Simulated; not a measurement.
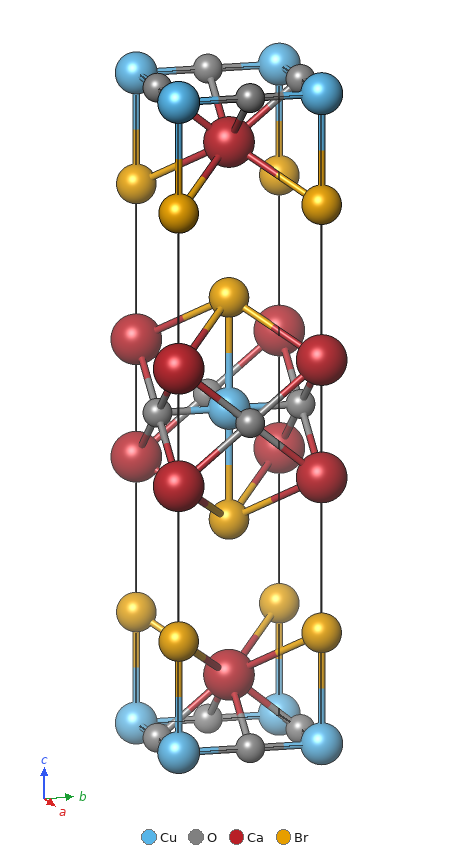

Shown here is a ball-and-stick view of the crystal, taken slightly off an axis. Lines trace the edges of the conventional unit cell.

Counted as bonded: Br–Ca up to 3.85 Å, Br–Cu up to 3.28 Å, Ca–O up to 3.15 Å, Cu–O up to 2.46 Å (cut-off distances).

> Work out the formula from the picture.

Ca$_{2}$CuBr$_{2}$O$_{2}$. The cell holds 4 Ca, 2 Cu, 4 Br, 4 O, counting shared atoms by their share.

> State the lattice type.

Body-centred tetragonal.

> Name the space group.

I4/mmm (No. 139), with Cu on 2a, O on 4c, Ca on 4e and Br on 4e.

> What are the neighbours of Cu?

Each Cu has four O and two Br in a distorted octahedral arrangement.

> What does the coordination shell of Ca look like?

Each Ca has four Br and four O.

> Does the bonding give isolated units, chains, sheets or a framework?

The bonds build Ca2CuBr2O2 layers parallel to (001).

The picture shows a structure as deposited in the Crystallography Open Database, scaled to 102.9 % of the listed volume; the geometry isn't optimised. It went into a calculation with the program.

The run behind this (7 atoms in its input) took 15 min of wall time on one thread (processor not recorded). The program was a development build.
